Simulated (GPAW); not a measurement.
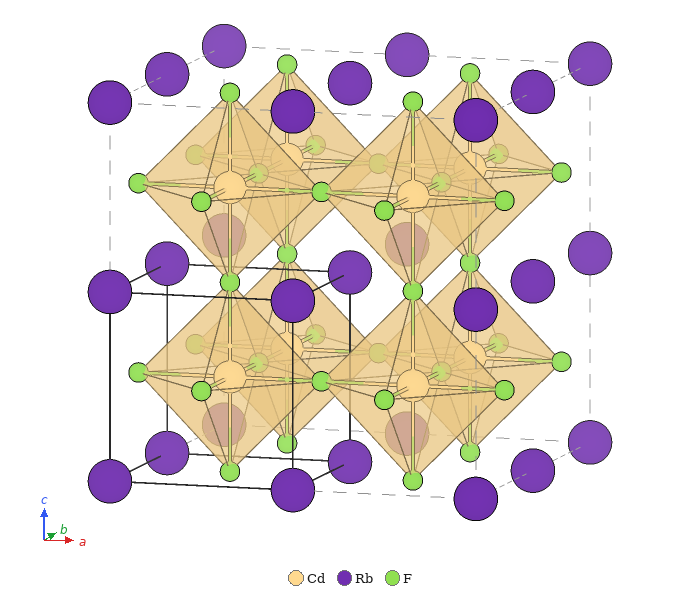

Polyhedra are drawn about Cd (bonds: Cd–F below 2.5 Å); other atoms are plain spheres.

System RbCdF3 (space group Pm-3m, No. 221); source of the atomic positions: a cell listed in the Materials Project, as set up for an electronic-structure calculation.

Q: What figure surrounds each Cd atom, and what does it share with the other drawn polyhedra?

A: Cd: CdF6 octahedron, sharing corners with six neighbours.

Q: How do these polyhedra hang together as a whole?

A: They form a three-dimensional framework of corner-sharing octahedra.

Timing: the PBE single point behind this (5 atoms in its input) took 58 s of wall time on one thread of Arm Neoverse V1. The host was shared, so the time is rough.
